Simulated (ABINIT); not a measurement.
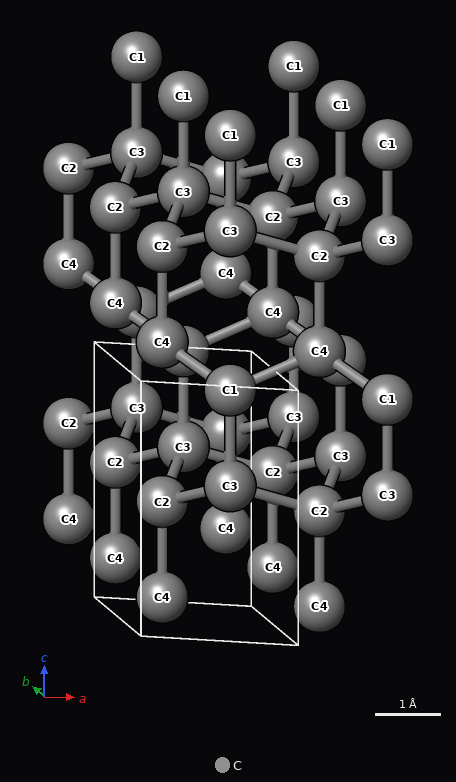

Figure 1. The structure as given in the input (ball-and-stick view of the cell of the calculation, repeated 2 × 3 × 2, seen slightly off an axis; atoms are numbered from 1 in the order of the input). An atom can appear more than once, as a periodic image. Near neighbours in the periodic cell (some may lie outside the picture): C has 4 C at 1.54 Å.

**Effective mass calculation of C (part 1 of 3)**

The run: effective mass calculation of C (P6₃/mmc, 4 atoms in the cell). Method and program: Kohn-Sham DFT of a periodic cell, PBE, PseudoDojo NC SR PBE v0.5 standard, no spin polarisation (ABINIT 10.8.3).

The structure derives from an entry of the Crystallography Open Database.

**Output**
```
.Version 10.8.3 of ABINIT
 DATASET    1 : space group P6_3/m m c (#194); Bravais hP (primitive hexag.)
================================================================================
 Values of the parameters that define the memory need for DATASET  1.
     intxc =       0    ionmov =       0      iscf =       7    lmnmax =       4
     lnmax =       4     mgfft =      45  mpssoang =       2    mqgrid =    3001
     natom =       4  nloc_mem =       1    nspden =       1   nspinor =       1
    nsppol =       1      nsym =      24    n1xccc =    2501    ntypat =       1
    occopt =       1   xclevel =       2
       mpw =        1681          nfft =       40500          nkpt =          30
================================================================================
================================================================================

 DATASET    2 : space group P6_3/m m c (#194); Bravais hP (primitive hexag.)
================================================================================
 Values of the parameters that define the memory need for DATASET  2.
     intxc =       0    ionmov =       0      iscf =      -2    lmnmax =       4
     lnmax =       4     mgfft =      45  mpssoang =       2    mqgrid =    3001
     natom =       4  nloc_mem =       1    nspden =       1   nspinor =       1
    nsppol =       1      nsym =      24    n1xccc =    2501    ntypat =       1
    occopt =       1   xclevel =       2
       mpw =        1665          nfft =       40500          nkpt =           2
================================================================================
================================================================================

 DATASET    3 : space group P6_3/m m c (#194); Bravais hP (primitive hexag.)
================================================================================
 Values of the parameters that define the memory need for DATASET  3 (RF).
     intxc =       0      iscf =      -3    lmnmax =       8     lnmax =       4
     mgfft =      45  mpssoang =       2    mqgrid =    3001     natom =       4
  nloc_mem =       1    nspden =       1   nspinor =       1    nsppol =       1
      nsym =      24    n1xccc =    2501    ntypat =       1    occopt =       1
   xclevel =       2
      nfft =       40500          nkpt =           2
================================================================================
================================================================================

--------------------------------------------------------------------------------
------------- Echo of variables that govern the present computation ------------
--------------------------------------------------------------------------------
 -outvars: echo values of preprocessed input variables --------
            acell      4.7660782622E+00  4.7660782622E+00  7.7830260222E+00 Bohr
              amu      1.20110000E+01
           diemac      6.00000000E+00
             ecut      3.70000000E+01 Hartree
           getden1          0
           getden2          1
           getden3          1
           getwfk1          0
           getwfk2          0
           getwfk3          2
             iscf1          7
             iscf2         -2
             iscf3         -3
              ixc          11
           jdtset        1    2    3
           kptopt1          1
           kptopt2          0
           kptopt3          0
         kptrlatt        8    0    0      0    8    0      0    0    5
          kptrlen1     3.81286261E+01
          kptrlen2     3.00000000E+01
          kptrlen3     3.00000000E+01
            natom           4
            nband1          8
            nband2         14
            nband3         14
           nbdbuf1          0
           nbdbuf2          2
           nbdbuf3          2
           ndtset           3
            ngfft          30      30      45
             nkpt1         30
             nkpt2          2
             nkpt3          2
             nqpt1          0
             nqpt2          0
             nqpt3          1
            nstep1         80
            nstep2        200
            nstep3        200
             nsym          24
           ntypat           1
        optdriver1          0
        optdriver2          0
        optdriver3          1
           prtden1          1
           prtden2          1
           prtden3          0
        prtebands           0
           prteig           0
            prtwf1          0
            prtwf2          1
            prtwf3          0
           rfelfd1          0
           rfelfd2          0
           rfelfd3          2
            rprim      1.0000000000E+00  0.0000000000E+00  0.0000000000E+00
                      -5.0000000000E-01  8.6602540380E-01  0.0000000000E+00
                       0.0000000000E+00  0.0000000000E+00  1.0000000000E+00
           shiftk1     0.00000000E+00  0.00000000E+00  0.00000000E+00
           shiftk2     5.00000000E-01  5.00000000E-01  5.00000000E-01
           shiftk3     5.00000000E-01  5.00000000E-01  5.00000000E-01
          spgroup         194
           tolvrs1     1.00000000E-14
           tolvrs2     0.00000000E+00
           tolvrs3     0.00000000E+00
           tolwfr1     0.00000000E+00
           tolwfr2     1.00000000E-20
           tolwfr3     1.00000000E-20
            typat      1  1  1  1
           useylm1          0
           useylm2          0
           useylm3          1
           xangst      1.2610500000E+00  7.2806755697E-01  3.8611875000E+00
                      -4.6668224840E-17  1.4561351139E+00  1.8018875000E+00
                       1.2610500000E+00  7.2806755697E-01  2.3167125000E+00
                      -4.6668224840E-17  1.4561351139E+00  2.5741250000E-01
            xcart      2.3830391311E+00  1.3758482838E+00  7.2965868958E+00
                      -8.8190163730E-17  2.7516965677E+00  3.4050738847E+00
                       2.3830391311E+00  1.3758482838E+00  4.3779521375E+00
                      -8.8190163730E-17  2.7516965677E+00  4.8643912639E-01
             xred      6.6666666667E-01  3.3333333333E-01  9.3750000000E-01
                       3.3333333333E-01  6.6666666667E-01  4.3750000000E-01
                       6.6666666667E-01  3.3333333333E-01  5.6250000000E-01
                       3.3333333333E-01  6.6666666667E-01  6.2500000000E-02
            znucl        6.00000

================================================================================

 chkinp: Checking input parameters for consistency, jdtset=   1.

 chkinp: Checking input parameters for consistency, jdtset=   2.

 chkinp: Checking input parameters for consistency, jdtset=   3.

================================================================================
== DATASET  1 ==================================================================

--- !DatasetInfo
iteration_state: {dtset: 1, }
dimensions: {natom: 4, nkpt: 30, mband: 8, nsppol: 1, nspinor: 1, nspden: 1, mpw: 1681, }
cutoff_energies: {ecut:  37.0, pawecutdg:  -1.0, }
electrons: {nelect:   1.60000000E+01, charge:   0.00000000E+00, occopt:   1.00000000E+00, tsmear:   1.00000000E-02, }
meta: {optdriver: 0, ionmov: 0, optcell: 0, iscf: 7, paral_kgb: 0, }
...

 Exchange-correlation functional for the present dataset will be:
  GGA: Perdew-Burke-Ernzerhof functional - ixc=11
  J.P.Perdew, K.Burke, M.Ernzerhof, PRL 77, 3865 (1996)

 Real(R)+Recip(G) space primitive vectors, cartesian coordinates (Bohr,Bohr^-1):
 R(1)=  4.7660783  0.0000000  0.0000000  G(1)=  0.2098161  0.1211374  0.0000000
 R(2)= -2.3830391  4.1275449  0.0000000  G(2)=  0.0000000  0.2422748  0.0000000
 R(3)=  0.0000000  0.0000000  7.7830260  G(3)=  0.0000000  0.0000000  0.1284847
 Unit cell volume ucvol=  1.5310926E+02 bohr^3
 Angles (23,13,12)=  9.00000000E+01  9.00000000E+01  1.20000000E+02 degrees

 getcut: wavevector=  0.0000  0.0000  0.0000  ngfft=  30  30  45
         ecut(hartree)=     37.000   => boxcut(ratio)=   2.06461

--- Pseudopotential description ------------------------------------------------
- pspini: atom type   1  psp file is ./C.upf
   6.00000   4.00000  171031                  znucl, zion, pspdat
12 -101130 1 -1 1248                          pspcod,pspxc,lmax,lloc,mmax
     nproj     2     2

   2.76061875E+02                                ecore*ucvol(ha*bohr**3)
--------------------------------------------------------------------------------

================================================================================

--- !BeginCycle
iteration_state: {dtset: 1, }
solver: {iscf: 7, nstep: 80, nline: 4, wfoptalg: 0, }
tolerances: {tolvrs: 1.00E-14, }
...

     iter   Etot(hartree)      deltaE(h)  residm     vres2
 ETOT  1  -24.029565790441    -2.403E+01 2.273E-01 7.281E+01
 ETOT  2  -24.070236058159    -4.067E-02 2.165E-03 4.319E-01
 ETOT  3  -24.070312438487    -7.638E-05 1.318E-05 4.122E-03
 ETOT  4  -24.070312975551    -5.371E-07 2.166E-07 6.204E-05
 ETOT  5  -24.070312982625    -7.074E-09 4.179E-09 3.397E-07
 ETOT  6  -24.070312982727    -1.025E-10 1.450E-10 1.968E-09
 ETOT  7  -24.070312982730    -2.558E-12 1.092E-11 2.418E-11
 ETOT  8  -24.070312982730    -2.132E-13 4.190E-13 8.135E-14
 ETOT  9  -24.070312982730    -1.421E-14 3.523E-14 8.034E-16

 At SCF step    9       vres2   =  8.03E-16 < tolvrs=  1.00E-14 =>converged.

 Cartesian components of stress tensor (hartree/bohr^3)
  sigma(1 1)=  1.94452135E-04  sigma(3 2)=  0.00000000E+00
  sigma(2 2)=  1.94452135E-04  sigma(3 1)=  0.00000000E+00
  sigma(3 3)= -6.49732088E-04  sigma(2 1)=  0.00000000E+00

--- !ResultsGS
iteration_state: {dtset: 1, }
comment   : Summary of ground state results
lattice_vectors:
- [  4.7660783,   0.0000000,   0.0000000, ]
- [ -2.3830391,   4.1275449,   0.0000000, ]
- [  0.0000000,   0.0000000,   7.7830260, ]
lattice_lengths: [   4.76608,    4.76608,    7.78303, ]
lattice_angles: [ 90.000,  90.000, 120.000, ] # degrees, (23, 13, 12)
lattice_volume:   1.5310926E+02
convergence: {deltae: -1.421E-14, res2:  8.034E-16, residm:  3.523E-14, diffor: null, }
etotal    :  -2.40703130E+01
entropy   :   0.00000000E+00
fermie    :   3.89010746E-01
cartesian_stress_tensor: # hartree/bohr^3
- [  1.94452135E-04,   0.00000000E+00,   0.00000000E+00, ]
- [  0.00000000E+00,   1.94452135E-04,   0.00000000E+00, ]
- [  0.00000000E+00,   0.00000000E+00,  -6.49732088E-04, ]
pressure_GPa:   2.5579E+00
xred      :
- [  6.6667E-01,   3.3333E-01,   9.3750E-01,  C]
- [  3.3333E-01,   6.6667E-01,   4.3750E-01,  C]
- [  6.6667E-01,   3.3333E-01,   5.6250E-01,  C]
- [  3.3333E-01,   6.6667E-01,   6.2500E-02,  C]
cartesian_forces: # hartree/bohr
- [ -1.97736121E-28,  -1.14163003E-28,  -8.10364991E-04, ]
- [  2.82480173E-29,  -1.14163003E-28,  -8.10364991E-04, ]
- [ -8.47440519E-29,   8.15450019E-29,   8.10364991E-04, ]
- [  2.54232156E-28,   1.46781003E-28,   8.10364991E-04, ]
force_length_stats: {min:   8.10364991E-04, max:   8.10364991E-04, mean:   8.10364991E-04, }
...

 Integrated electronic density in atomic spheres:
 ------------------------------------------------
 Atom  Sphere_radius  Integrated_density
    1        2.00000          4.71324435
    2        2.00000          4.69836405
    3        2.00000          4.69836405
    4        2.00000          4.71324435
================================================================================

 ----iterations are completed or convergence reached----

 Mean square residual over all n,k,spin=   19.800E-17; max=  35.228E-15
 reduced coordinates (array xred) for    4 atoms
       0.666666666667      0.333333333333      0.937500000000
       0.333333333333      0.666666666667      0.437500000000
       0.666666666667      0.333333333333      0.562500000000
       0.333333333333      0.666666666667      0.062500000000
 rms dE/dt=  3.6414E-03; max dE/dt=  6.3071E-03; dE/dt below (all hartree)
    1       0.000000000000      0.000000000000      0.006307091814
    2       0.000000000000      0.000000000000      0.006307091814
    3       0.000000000000     -0.000000000000     -0.006307091814
    4      -0.000000000000      0.000000000000     -0.006307091814

 cartesian coordinates (angstrom) at end:
    1      1.26105000000000     0.72806755697466     3.86118750000000
    2     -0.00000000000000     1.45613511394932     1.80188750000000
    3      1.26105000000000     0.72806755697466     2.31671250000000
    4     -0.00000000000000     1.45613511394932     0.25741250000000

 cartesian forces (hartree/bohr) at end:
    1     -0.00000000000000    -0.00000000000000    -0.00081036499123
    2      0.00000000000000    -0.00000000000000    -0.00081036499123
    3     -0.00000000000000     0.00000000000000     0.00081036499123
    4      0.00000000000000     0.00000000000000     0.00081036499123
 frms,max,avg= 4.6786445E-04 8.1036499E-04   0.000E+00  0.000E+00  0.000E+00 h/b

 cartesian forces (eV/Angstrom) at end:
    1     -0.00000000000000    -0.00000000000000    -0.04167064328794
    2      0.00000000000000    -0.00000000000000    -0.04167064328794
    3     -0.00000000000000     0.00000000000000     0.04167064328794
    4      0.00000000000000     0.00000000000000     0.04167064328794
 frms,max,avg= 2.4058557E-02 4.1670643E-02   0.000E+00  0.000E+00  0.000E+00 e/A
 length scales=  4.766078262152  4.766078262152  7.783026022164 bohr
              =  2.522100000000  2.522100000000  4.118600000000 angstroms
 Fermi (or HOMO) energy (hartree) =   0.38901   Average Vxc (hartree)=  -0.49338
 Eigenvalues (hartree) for nkpt=  30  k points:
 kpt#   1, nband=  8, wtk=  0.00313, kpt=  0.0000  0.0000  0.0000 (reduced coord)
  -0.41229   -0.19741   -0.11500    0.26822    0.26822    0.37233    0.38901    0.38901
 prteigrs : prtvol=0 or 1, do not print more k-points.

--- !EnergyTerms
iteration_state     : {dtset: 1, }
comment             : Components of total free energy in Hartree
kinetic             :  1.69503142313832E+01
hartree             :  1.96852623200733E+00
xc                  : -8.68182541982699E+00
Ewald energy        : -2.55367483013260E+01
psp_core            :  1.80303841717786E+00
local_psp           : -9.44520362442967E+00
non_local_psp       : -1.12841451771573E+00
total_energy        : -2.40703129827300E+01
total_energy_eV     : -6.54986583634717E+02
band_energy         :  7.71949984755979E-01
...

 Cartesian components of stress tensor (hartree/bohr^3)
  sigma(1 1)=  1.94452135E-04  sigma(3 2)=  0.00000000E+00
  sigma(2 2)=  1.94452135E-04  sigma(3 1)=  0.00000000E+00
  sigma(3 3)= -6.49732088E-04  sigma(2 1)=  0.00000000E+00

-Cartesian components of stress tensor (GPa)         [Pressure=  2.5579E+00 GPa]
- sigma(1 1)=  5.72097934E+00  sigma(3 2)=  0.00000000E+00
- sigma(2 2)=  5.72097933E+00  sigma(3 1)=  0.00000000E+00
- sigma(3 3)= -1.91157780E+01  sigma(2 1)=  0.00000000E+00

================================================================================
== DATASET  2 ==================================================================

--- !DatasetInfo
iteration_state: {dtset: 2, }
dimensions: {natom: 4, nkpt: 2, mband: 14, nsppol: 1, nspinor: 1, nspden: 1, mpw: 1665, }
cutoff_energies: {ecut:  37.0, pawecutdg:  -1.0, }
electrons: {nelect:   1.60000000E+01, charge:   0.00000000E+00, occopt:   1.00000000E+00, tsmear:   1.00000000E-02, }
meta: {optdriver: 0, ionmov: 0, optcell: 0, iscf: -2, paral_kgb: 0, }
...

 mkfilename : getden/=0, take file _DEN from output of DATASET   1.

 Exchange-correlation functional for the present dataset will be:
  GGA: Perdew-Burke-Ernzerhof functional - ixc=11
  J.P.Perdew, K.Burke, M.Ernzerhof, PRL 77, 3865 (1996)

 Real(R)+Recip(G) space primitive vectors, cartesian coordinates (Bohr,Bohr^-1):
 R(1)=  4.7660783  0.0000000  0.0000000  G(1)=  0.2098161  0.1211374  0.0000000
 R(2)= -2.3830391  4.1275449  0.0000000  G(2)=  0.0000000  0.2422748  0.0000000
 R(3)=  0.0000000  0.0000000  7.7830260  G(3)=  0.0000000  0.0000000  0.1284847
 Unit cell volume ucvol=  1.5310926E+02 bohr^3
 Angles (23,13,12)=  9.00000000E+01  9.00000000E+01  1.20000000E+02 degrees

 getcut: wavevector=  0.0000  0.0000  0.0000  ngfft=  30  30  45
         ecut(hartree)=     37.000   => boxcut(ratio)=   2.06461
--------------------------------------------------------------------------------

================================================================================
 Non-SCF case, kpt    1 (  0.00000  0.00000  0.00000), residuals and eigenvalues=
  2.58E-21  7.96E-21  9.60E-22  1.80E-21  1.89E-21  3.20E-21  2.85E-21  3.29E-21
  5.50E-21  6.91E-21  5.24E-21  3.54E-21  9.56E-17  1.17E-16
 -4.1229E-01 -1.9741E-01 -1.1500E-01  2.6822E-01  2.6822E-01  3.7233E-01
  3.8901E-01  3.8901E-01  5.6519E-01  5.6519E-01  6.0465E-01  6.7145E-01
  7.4081E-01  7.4081E-01
 Non-SCF case, kpt    2 (  0.33333  0.33333  0.00000), residuals and eigenvalues=
  3.03E-21  2.78E-21  6.13E-21  9.37E-21  3.10E-21  4.54E-21  7.68E-21  7.50E-21
  3.04E-21  4.83E-21  7.35E-21  6.48E-21  2.19E-21  3.97E-09
 -1.5435E-01 -1.5435E-01 -2.1134E-02  3.7340E-02  3.7340E-02  1.2043E-01
  1.2043E-01  1.3720E-01  5.1524E-01  8.3433E-01  8.3433E-01  8.3789E-01
  8.3789E-01  9.3046E-01
```

Launch command: `abinit run.abi > log 2>&1`.
